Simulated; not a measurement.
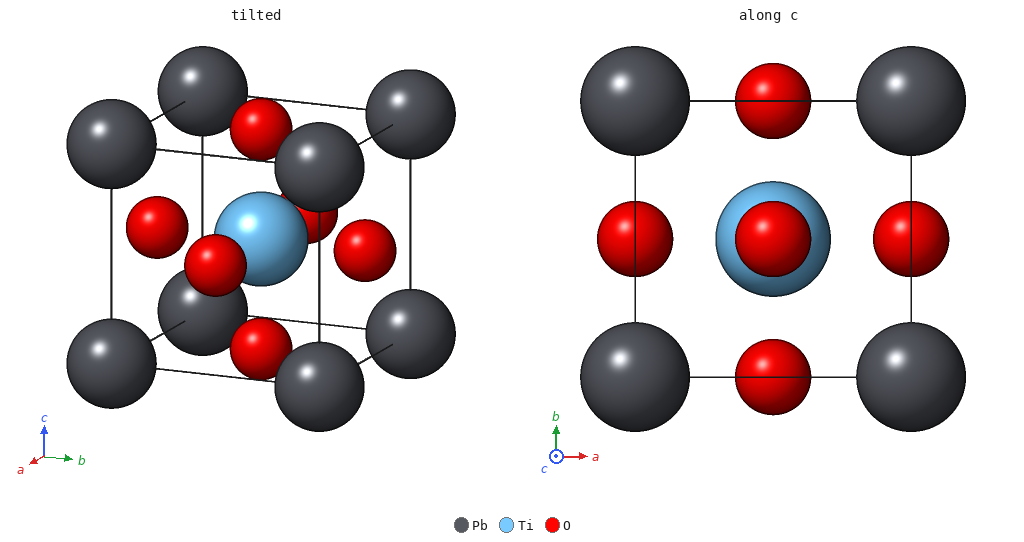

View slightly off an axis and along the c axis, drawn as a spheres-only model. Atoms at the boundary of the conventional unit cell (the box) are drawn once for each face, edge or corner they touch. Cell: a = 3.96 Å, b = 3.96 Å, c = 3.96 Å, α = 90.00°, β = 90.00°, γ = 90.00°.

Note that this is a measured structure from the Crystallography Open Database, scaled to 99.7 % of the listed volume, and that it hasn't been relaxed. It was run through an electronic-structure code as a DFT input.

Q: Summary of the structure:

A: The solid is TiPbO3. Space group Pm-3m (No. 221), lattice primitive cubic. Type of structure: cubic perovskite. Cell content 1 Ti, 1 Pb, 3 O; Z = 1. The coordination shell of Pb holds twelve O in a cuboctahedral arrangement at about 2.8 Å. Each Ti atom is coordinated by six O in an octahedral arrangement at about 2.0 Å. About every O there are four Pb and two Ti in a distorted octahedral arrangement (about 2.8 Å to Pb, 2.0 Å to Ti).

Theory: DFT, PAW plane waves, r2SCAN. Numerical settings: a 500 eV plane-wave basis, a 7×7×7 k-point grid, Methfessel-Paxton smearing of 0.15 eV, no spin polarisation.

Q: Is the electronic structure metallic or gapped?

A: A semiconductor at this level, with a gap of 2.12 eV on the k-mesh.

Q: What charge does Bader's analysis assign to each element?

A: Ti +2.35 e; Pb +1.45 e; O -1.27 e.

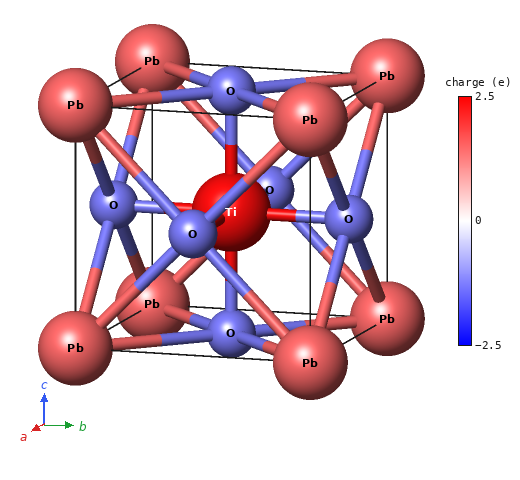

The atoms coloured by those charges. The run's cell of 5 atoms is drawn.

Q: Do the forces and the stress vanish for this geometry?

A: No. All forces vanish to within 0.01 eV/Å. The pressure is -3.4 GPa, so the cell would contract.

The run behind this (5 atoms in its input) needed 62 s on one thread (processor not recorded). The program was a development build.
